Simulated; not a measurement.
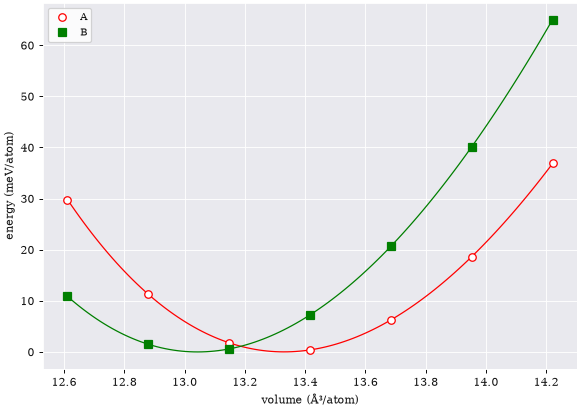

The figure compares two calculations of the energy against volume, each curve from its own zero. The first is for Si₂Mo, space group I4/mmm (No. 139).

The cell holds 3 atoms.

Computed with an electronic-structure code: all-electron LAPW DFT, no spin polarisation; energies at scaled volumes of the given cell, shape and fractions fixed, counted from the fit's minimum, third-order Birch-Murnaghan fit. Level: LDA.

k mesh 12×12×12; occupations Fermi–Dirac; smearing width 0.05 eV; potentials all electron LAPW, scalar relativistic; program settings basis error eV/atom 0.002.

In the second, the level changes from LDA to r2SCAN.

Which of A and B is the second calculation, and what did the change do?

Answer. A. The equilibrium volume rises from 13.04 to 13.33 Å³/atom (+2.2 %) and the bulk modulus falls from 229 to 223 GPa (−2.6 %).

For both, limits of the calculation: the atomic fractions, and in a volume scan the shape, are frozen while scaling, which makes layered, chain and framework solids too stiff.

V0 and the bulk modulus come from third-order Birch–Murnaghan fits.

Wall times with 3 atoms in the input: LDA equation of state, 99 s; r2SCAN equation of state, 2.4 min. They ran on 2 threads of Intel Xeon Platinum 8488C (Sapphire Rapids). Each time covers all that its run computed. The hosts were shared with other jobs. The program was a development build.
